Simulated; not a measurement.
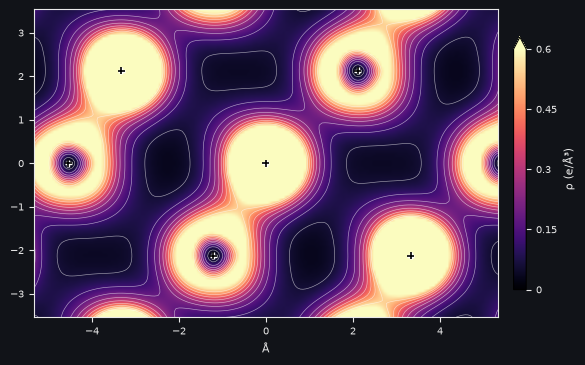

The valence electron density on a plane through atoms (crosses mark nuclei in the plane).

Level of theory: Kohn-Sham DFT of a periodic cell, HSE06 form with a typed share of exact exchange, built-in PAW.

Candidates:
A. AsP, a = 3.69 Å, b = 3.69 Å, c = 9.98 Å, α = 90.00°, β = 90.00°, γ = 120.00°. Space group R3m; a cell that goes back to a database of computed crystals (as listed there, or changed since), not necessarily the ambient phase.
B. Cu2Se, a = 5.80 Å, b = 5.80 Å, c = 5.80 Å, α = 90.00°, β = 90.00°, γ = 90.00°. Space group Fm-3m; a cell that goes back to a database of computed crystals (as listed there, or changed since), not necessarily the ambient phase.
C. MnI2, a = 4.16 Å, b = 4.16 Å, c = 6.82 Å, α = 90.00°, β = 90.00°, γ = 120.00°. Space group P-3m1; not relaxed (largest force 0.3 eV/Å); spin-polarised.

Which system is this?

Candidate A: AsP on the (110) plane of the conventional cell, which holds As and P. As–P (2.45 Å): ρ is about 0.54 e/Å³ halfway.

Timing: 3 timed runs behind this (inputs of 2 to 3 atoms) took 9.8 to 37 s of wall time each, on 2 threads of Arm Neoverse N1 or Arm Neoverse V2. The hosts were shared with other jobs. The program was a development build.
